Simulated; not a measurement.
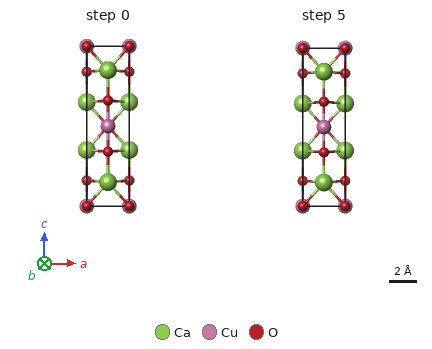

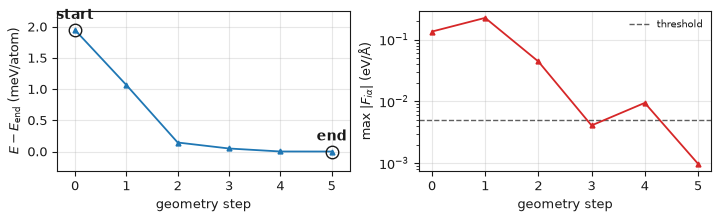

First and last geometry of a relaxation of a crystal of Ca$_{2}$CuO$_{3}$ (set up in Immm), with the history of the run. The picture is a ball-and-stick view of the conventional cell (2 times the calculation's cell), seen along the b axis. Lengths and directions refer to the drawn axes.

Method: DFT r2SCAN, scalar-relativistic, plane waves, PAW.

The input:
```yaml
crystal:
  lattice:
    - [-1.6295, 1.8895, 6.1195]
    - [1.6295, -1.8895, 6.1195]
    - [1.6295, 1.8895, -6.1195]
  atoms:
    - { symbol: Ca, position: [0.85, 0.35, 0.5] }
    - { symbol: Ca, position: [0.15, 0.65, 0.5] }
    - { symbol: Cu, position: [0.5, 0.0, 0.5], spin: 0.18 }
    - { symbol: O, position: [0.66, 0.16, 0.5] }
    - { symbol: O, position: [0.34, 0.84, 0.5] }
    - { symbol: O, position: [0.0, 0.0, 0.0] }
basis:
  ecutwfc: 500
kpoints:
  mp_grid: { grid: [14, 14, 14] }
hamiltonian:
  xc: r2scan
scf:
  occupations: { method: gaussian, width: 0.1 }
output:
  forces: true
  stress: true
  eigenvalues: true
  populations: true
  write_density: true
  write_potential: true
  elf: true
  volumetric_format: npy
magnetization:
  spin_polarized: true
relax:
  adjacent_minimum: "off"
  f_tol: 0.005
  max_steps: 80
  cell: { stress_tol: 0.05 }
```

Command:
```bash
dft run input.yaml --threads 2 --pin off --max-ram 5120MiB --backend cpu --events-out ev --progress --plain --runs-dir out
```

**What do the curves and the structures tell?**

The run was cut off at its time limit before it had confirmed the relaxation, so the last structure need not be the relaxed one. The largest moves relative to the cell, 0.011 Å, are those of Ca1 and Ca2. Ca2 goes along −c. By element the largest moves are Ca 0.011 Å, O 0.001 Å. Cu stays in place. The volume changes by −1.3 %, with a 3.259 → 3.248 Å (−0.3 %), b 3.779 → 3.787 Å (+0.2 %), c 12.239 → 12.090 Å (−1.2 %). Among the contacts that change: Ca1–O6 2.455 → 2.426 Å, Cu3–O4 1.958 → 1.935 Å, Ca1–Cu3 3.098 → 3.078 Å, Ca1–O4 2.325 → 2.307 Å. The space group stays Immm (No. 71). After 5 geometry steps the energy has fallen by 1.9 meV per atom. The largest force component goes from 0.14 to 0.00098 eV/Å. The pressure goes from −1.84 to 0.00 GPa. The program noted that the starting moments weren't kept. Cost: 42 min on 2 threads of Intel(R) Xeon(R) Processor @ 2.50GHz (Skylake/Cascade Lake) (shared host), peak memory 2.1 GiB.

| step | E − E(0), meV/atom | largest force component, eV/Å | pressure, GPa | volume, Å³/atom |
| --- | --- | --- | --- | --- |
| 0 | 0.00 | 0.1353 | -1.84 | 12.561 |
| 1 | -0.88 | 0.2253 | -0.08 | 12.384 |
| 2 | -1.80 | 0.0444 | 0.02 | 12.381 |
| 3 | -1.90 | 0.0041 | 0.07 | 12.383 |
| 4 | -1.95 | 0.0095 | 0.02 | 12.390 |
| 5 | -1.95 | 0.0010 | 0.00 | 12.392 |
